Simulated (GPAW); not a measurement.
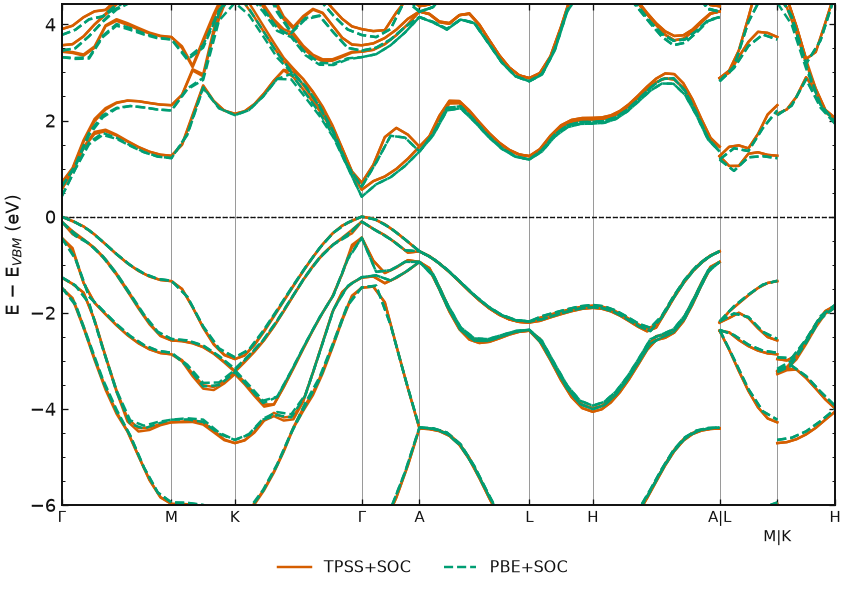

Band structures of wurtzite GaAs, space group P6_3mc, 4 atoms in the cell (a = 3.994 Å, c = 6.586 Å (hexagonal axes)), by two methods on the same cell. Each is counted from its own valence-band top.

> How do the methods compare?

TPSS+SOC gives a gap of 0.56 eV along the path and PBE+SOC gives a gap of 0.41 eV along the path.

Settings. TPSS+SOC: GPAW PAW data sets (gpaw-data 1.2.1), spin-orbit coupling, no magnetisation, 6×6×3 k mesh, 600 eV cutoff, Fermi-Dirac smearing of 0.05 eV (GPAW 26.7.0). PBE+SOC: GPAW PAW data sets (gpaw-data 1.2.1), spin-orbit coupling, no magnetisation, 6×6×3 k mesh, 600 eV cutoff, Fermi-Dirac smearing of 0.05 eV (GPAW).

The cell is at 3 GPa in TPSS+SOC and 4 GPa in PBE+SOC. Spin-orbit coupling was added after a scalar SCF, so levels and gaps hold it while energy, forces, pressure and moments don't. This program's spin-orbit splittings come out too wide for heavy elements. LDA, GGA and most meta-GGA functionals understate gaps. The usual form of GaAs is zincblende. The potentials hold the d shell of Ga in the core, which widens gaps. TPSS+SOC: the PAW data sets were made with another functional.

Wall-clock times with 4 atoms in the input: PBE band structure, 21 s on one thread of AMD EPYC 9R45 (Zen 5); TPSS band structure, 4.6 min on one thread of Arm Neoverse V1. This isn't a like-for-like benchmark. The hosts were shared with other jobs.
